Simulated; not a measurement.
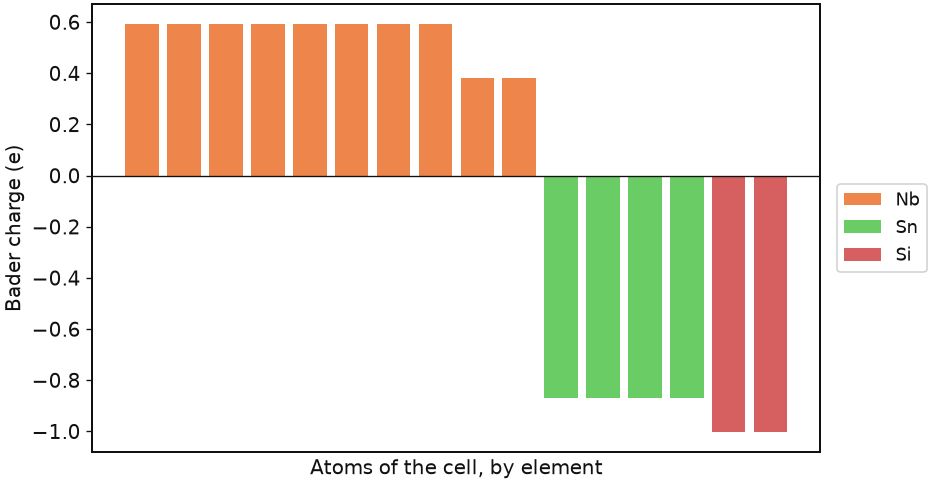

Bader charges of the atoms (positive: electrons lost). System: Nb5SiSn2, space group I4/mcm (No. 140), 16 atoms in the cell, a database entry, rescaled. DFT with PBE, PAW plane waves, no spin polarisation, 7×7×7 k mesh, 420 eV cutoff.

The Bader charges are Nb from +0.38 to +0.59 e, Sn −0.87 e and Si −1.00 e. Summed over the cell, Nb gives up most (5.5 e) and Sn takes most (3.5 e). The charges of the Nb atoms differ by up to 0.21 e, so they sit on unlike sites.

The run behind this (16 atoms in its input) needed 3.7 min on one thread of Intel Xeon Platinum 8375C (Ice Lake). The host was shared, so the time is rough. The program was a development build.
